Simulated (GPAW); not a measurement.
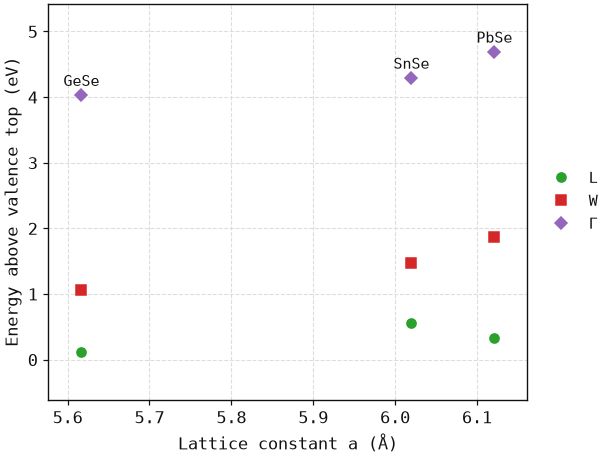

Lowest conduction level at each named k point, counted from the valence-band top at L, for three rocksalt crystals against the lattice constant, each in its database cell. All by GPAW with RPBE, without spin-orbit coupling, no moments; potentials: the program's PAW data sets (release 1.2.1) made for this functional.

Question: How does the value at Γ change from Ge to Pb?

Answer: GeSe 4.03, SnSe 4.29 and PbSe 4.69 eV: it rises at each step to the heavier element.

Question: With the valence top at L, which of these have their lowest conduction level there too?

Answer: GeSe, SnSe and PbSe (direct among these points).

```
compound  a (Å)  k mesh  L (eV)  W (eV)  Γ (eV)
    GeSe  5.617   8×8×8    0.12    1.06    4.03
    SnSe  6.020   8×8×8    0.56    1.47    4.29
    PbSe  6.121   8×8×8    0.32    1.88    4.69
```

Spin-orbit coupling is left out, which matters for Pb, Sn, Se and Ge. LDA, GGA and most meta-GGA functionals understate gaps. The usual form of GeSe is layered orthorhombic. The usual form of SnSe is layered orthorhombic. The cells are as the databases list them, so they lie at different pressures for this functional.

Wall-clock times with 2 atoms in the input: RPBE single point (2 runs), 9.2 to 14 s each; RPBE band structure, 50 s. They ran on one thread of various Arm Neoverse and Intel Xeon processors. The times give a sense of scale, and aren't a controlled comparison. The hosts were shared with other jobs, which can slow a run.
